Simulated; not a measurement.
## Run report: WSi₆, geometry relaxation (part 1 of 3)

The run: geometry relaxation of WSi₆ (slab, 7 atoms in the cell). Method and program: DFT PBEsol, scalar-relativistic, plane waves, PAW, spin-polarised.

The structure derives from a Materials Project entry. The input holds or restrains some coordinates. It belongs to a series of runs on one base structure; here: W put at a top Si site. Figures and captions count atoms from 1; the log counts them from 0 in places.

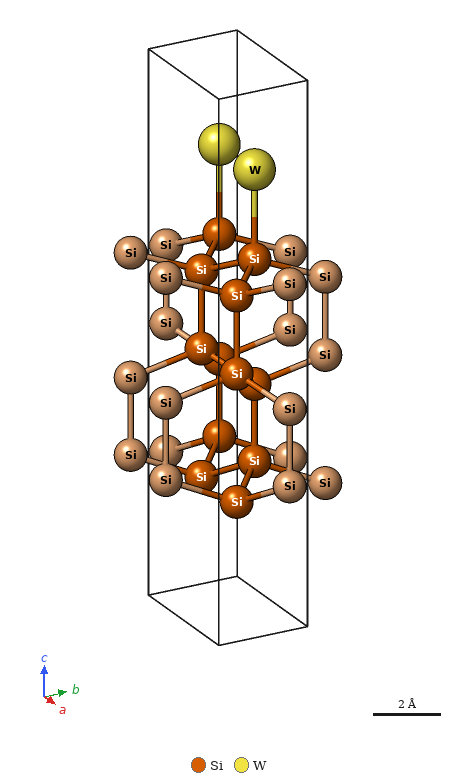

Figure 1. The structure as given in the input (ball-and-stick view of the 2 × 1 repeat of the cell, with the vacuum cut short, seen slightly off an axis; neighbours outside the cell are drawn fainter). An atom can appear more than once, as a periodic image. Near neighbours in the periodic cell (some may lie outside the picture): Si has 3 Si at 2.35 Å; Si has 4 Si at 2.31 to 2.39 Å; Si has 3 Si at 2.31 Å and 1 W at 2.74 Å; W has 1 Si at 2.74 Å.

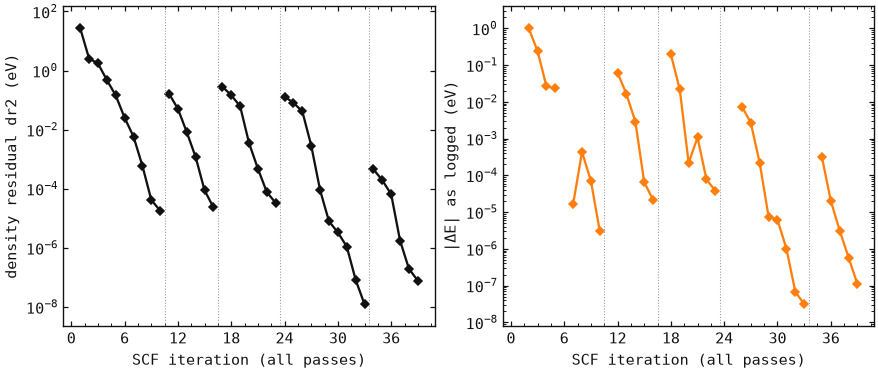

Figure 2. Convergence of the self-consistent field: density residual dr2 and size of the energy change against the SCF iteration. The dotted lines part the SCF passes of the relaxation: geometry steps, rejected trials and re-solves on a re-selected basis. The 5 passes take 6 to 10 iterations each, 39 in all.

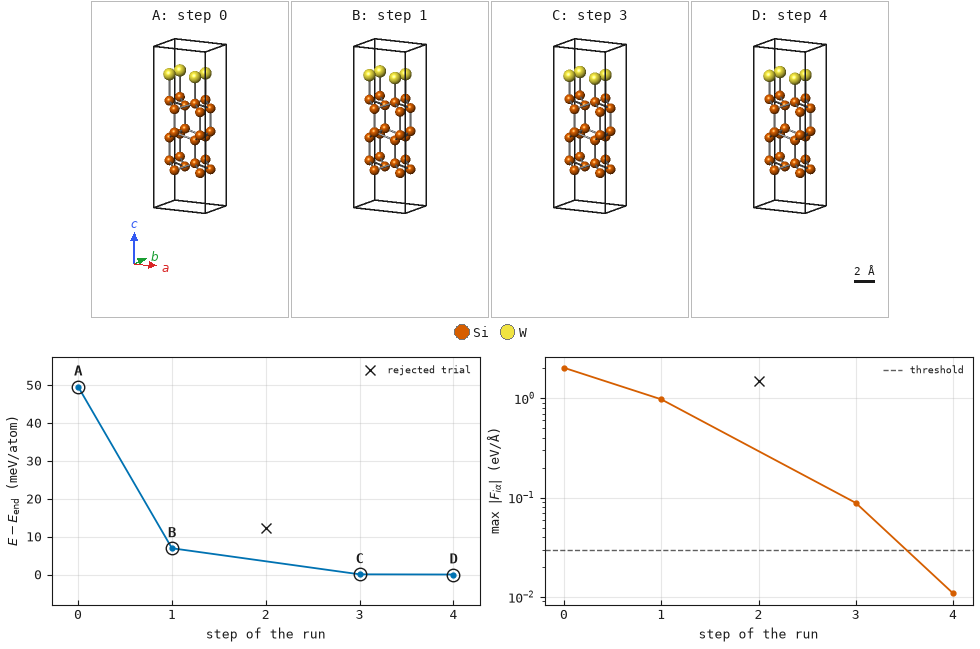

Figure 3. Frames of the restrained relaxation (ball-and-stick view of the 2 × 2 repeat of the cell, with the vacuum cut short, seen slightly off an axis) above the curves, on which the letters mark them (the first geometry is step 0 here and step 1 in the log).

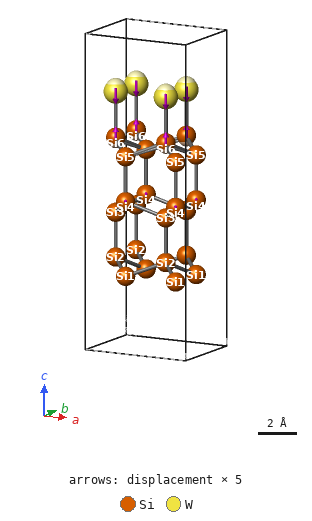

Figure 4. Start (faint) and end (solid) with the displacements as pink arrows, magnified 5 times (ball-and-stick view of the 2 × 2 repeat of the cell, with the vacuum cut short, seen slightly off an axis). After 4 geometry steps the energy has fallen by 49.6 meV per atom. The largest force component left free by the constraints goes from 2 to 0.011 eV/Å. The line search rejected the trial step at point 2 (counted from 0) and went back. W7 moves most: 0.17 Å. Largest moves by element: W 0.17 Å, Si 0.15 Å. The cell doesn't change. Among the contacts that change: Si6–W7 2.740 → 2.420 Å, Si5–Si6 2.308 → 2.351 Å, Si4–Si5 2.393 → 2.374 Å, Si3–Si4 2.336 → 2.347 Å. Among the angles that change: Si4–Si5–Si6 106.9° → 110.0°, Si5–Si6–W7 106.9° → 110.0°, Si6–Si5–Si6 111.9° → 108.9°. (Atoms are counted from 1 in the order of the input.)

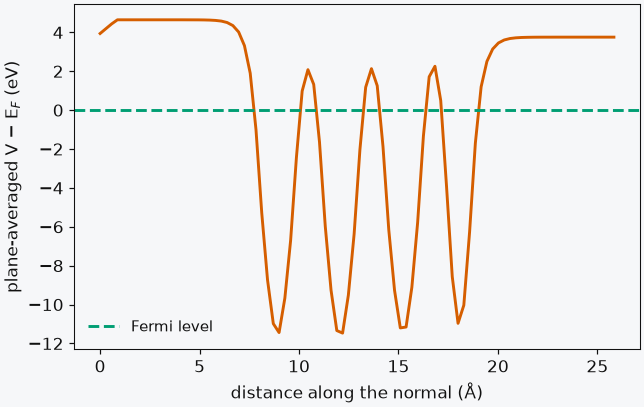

Figure 5. Plane average of the electrostatic potential energy of an electron across the cell, from the Fermi level. The vacuum level lies 3.75 eV above the Fermi level on the upper side and 4.64 eV on the lower.

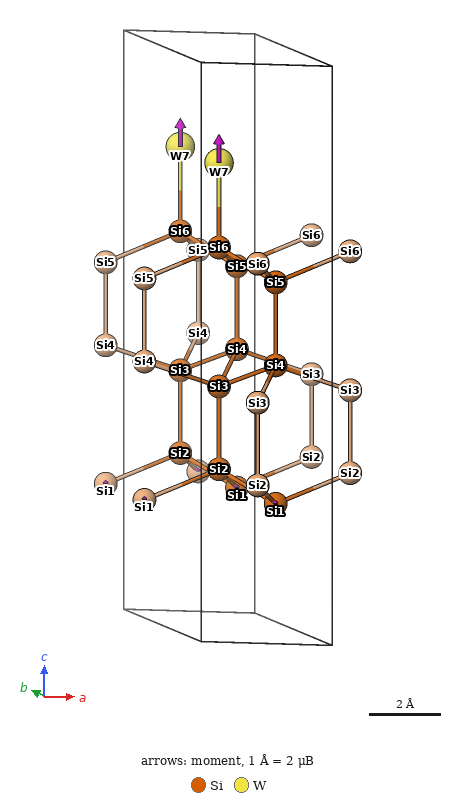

Figure 6. Magnetic moments of the sites as pink arrows (ball-and-stick view of the 1 × 2 repeat of the cell, with the vacuum cut short, seen slightly off an axis; neighbours outside the cell are drawn fainter; atoms are numbered from 1 in the order of the input); small moments hardly show. The run is collinear, so the axis drawn is arbitrary. Site moments: W7 (1.67 μB); Si1 (0.22 μB); Si3, Si5 (0.05 μB). They are counted near the atoms and needn't add up to the moment of the cell.

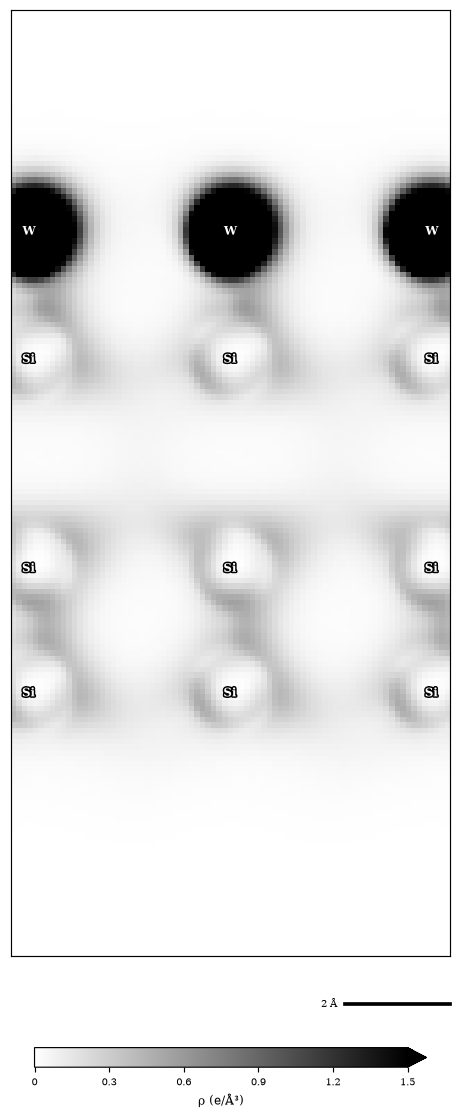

Figure 7. Valence charge density (pseudo) on the (100) plane of the calculation cell, a cut from vacuum to vacuum. The section cuts through Si and W sites. Si–Si (2.37 Å): ρ is about 0.53 e/Å³ halfway, a local maximum along the line. Si–W (2.42 Å): ρ at the midpoint is about 0.67 e/Å³. The density dies away to nearly zero in the vacuum. The plotted fields are those of the smooth pseudo-waves, so they aren't physical inside the PAW spheres.

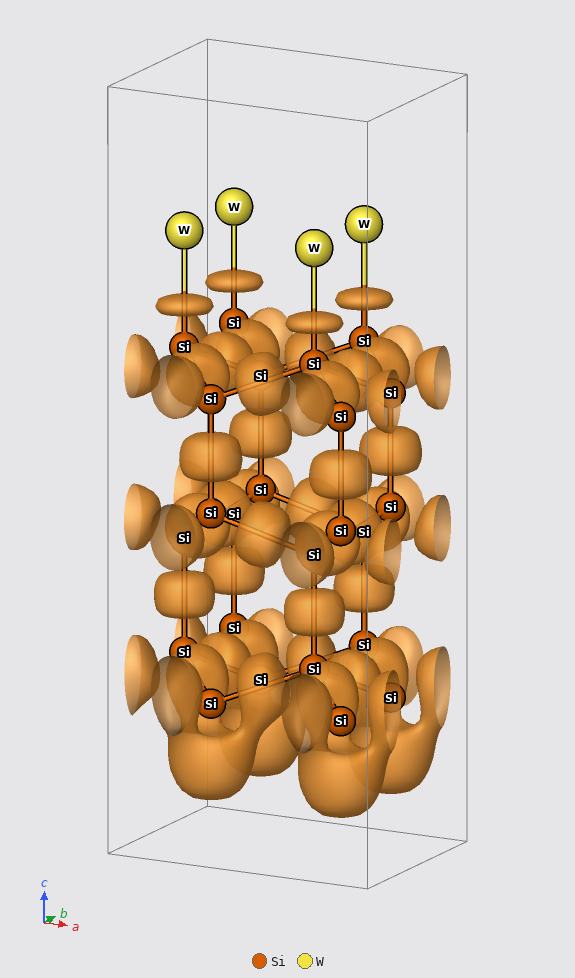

Figure 8. Isosurface of the ELF at 0.8 (orange), seen slightly off an axis. Core shells and regions of very low density are left out. Sticks mark near contacts. Along the contacts the grid gives the following. Si–Si (2.35 Å): the ELF peaks at about 0.95 between the atoms, as expected for localised, shared-pair bonding. Si–W (2.42 Å): the ELF is about 0.70 at the midpoint.

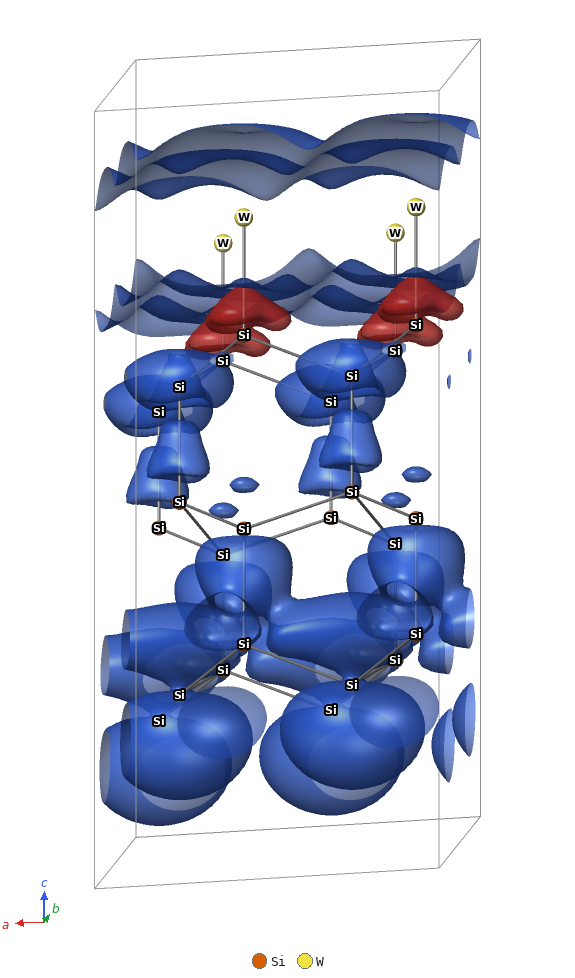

Figure 9. Isosurfaces of the spin density (up minus down) at +0.01 (blue) and −0.01 e/Å³ (red), seen at an oblique angle. Sticks mark near contacts. The largest spin moments sit on W: +1.7 μB in one cell of 7 atoms: a single local moment. The cell of the calculation (7 atoms) carries 4.0 μB net.

These pictures come from the run below.

Input:
```yaml
crystal:
  lattice:
    - [3.824888353, 0.0, 0.0]
    - [-1.9124441765, 3.3124504803, 0.0]
    - [0.0, 0.0, 26.1211317404]
  atoms:
    - { symbol: Si, position: [0.6666666667, 0.3333333333, 0.3254070339] }
    - { symbol: Si, position: [0.3333333333, 0.6666666667, 0.3559122529] }
    - { symbol: Si, position: [0.3333333333, 0.6666666667, 0.44646421] }
    - { symbol: Si, position: [0.6666666667, 0.3333333333, 0.4756407795] }
    - { symbol: Si, position: [0.6666666667, 0.3333333333, 0.5672640833] }
    - { symbol: Si, position: [0.3333333333, 0.6666666667, 0.5929366605] }
    - { symbol: W, position: [0.3333333333, 0.6666666667, 0.697832575], spin: 4.0 }
basis:
  ecutwfc: 420
kpoints:
  mp_grid: { grid: [9, 9, 1] }
hamiltonian:
  xc: pbesol
scf:
  occupations: { method: gaussian, width: 0.05 }
output:
  forces: true
  eigenvalues: true
  populations: true
  write_density: true
  write_potential: true
  elf: true
  volumetric_format: npy
magnetization:
  spin_polarized: true
relax:
  adjacent_minimum: "off"
  f_tol: 0.03
  max_steps: 70
  constraints: [{ sites: [0, 1, 2] }]
efield:
  axis: 3
  dipole_correction: true
  ramp_width: 0.04
```

Command:
```bash
dft run input.yaml --threads 1 --pin off --max-ram 2560MiB --backend cpu --events-out ev --progress --plain --runs-dir out
```

What the program printed:
```
Engine: dft, x86_64-unknown-linux-gnu
Pseudopotentials: kind: paw
Pseudopotential: Si, paw, valence charge 4, recommended cutoff 420 eV (normal), Si.paw
Pseudopotential: W, paw, valence charge 14, recommended cutoff 420 eV (normal), W.paw
Functional definition: PBEsol
  exchange = pbesol_x
  correlation = pbesol_c
Crystal: 7 atoms, lattice volume = 330.948 Å³
Basis set: ecut = 420 eV, 6459 PW (Γ), exchange–correlation on 54×54×360 points (8 copies of the dense FFT grid, shifted against one another)
Bands: 28, of which v1, the nominal top of the filled ones, is band 19 counted from 1 (18 counted from 0)
Symmetry: 6 space group operations
k-points: 12 of 81 (time reversal used)
Non-local potential: Si, projectors of the file, l = 0: 2, l = 1: 2, l = 2: 2
Non-local potential: W, projectors of the file, l = 0: 3, l = 1: 2, l = 2: 2, l = 3: 1
PAW form: soft (Blöchl's): semilocal exchange-correlation on the pseudo side does not see the compensation charge
PAW frozen core: Si, regenerated for the run's functional, and the local potential with it (the file was generated under x = pbe(κ = 0.804, μ = 0.2195149727645171), c = pbe(β = 0.06672455060314922))
PAW frozen core: W, regenerated for the run's functional, and the local potential with it (the file was generated under x = pbe(κ = 0.804, μ = 0.2195149727645171), c = pbe(β = 0.06672455060314922))
PAW one-centre angular grid: Si, 110 points (default); XC on 64 Gauss nodes
PAW one-centre angular grid: W, 590 points (default); XC on 64 Gauss nodes
Initial density: superposition of atomic densities (neutral atoms: chi_scale 0, normalization atom)
Starting moments: Σ|m| = 4 μB on 1 of 7 sites
Initial wavefunctions: pseudopotential atomic-orbital guess
Functional: x = pbesol(κ = 0.804, μ = 0.12345679012345678), c = pbesol(β = 0.046)
```

Run time: the PBEsol relaxation behind this (7 atoms in its input) took 75 s on one thread of Intel Xeon 6975P-C (Granite Rapids), with a peak memory of 0.69 GiB. The host was shared, and the program was a development build.
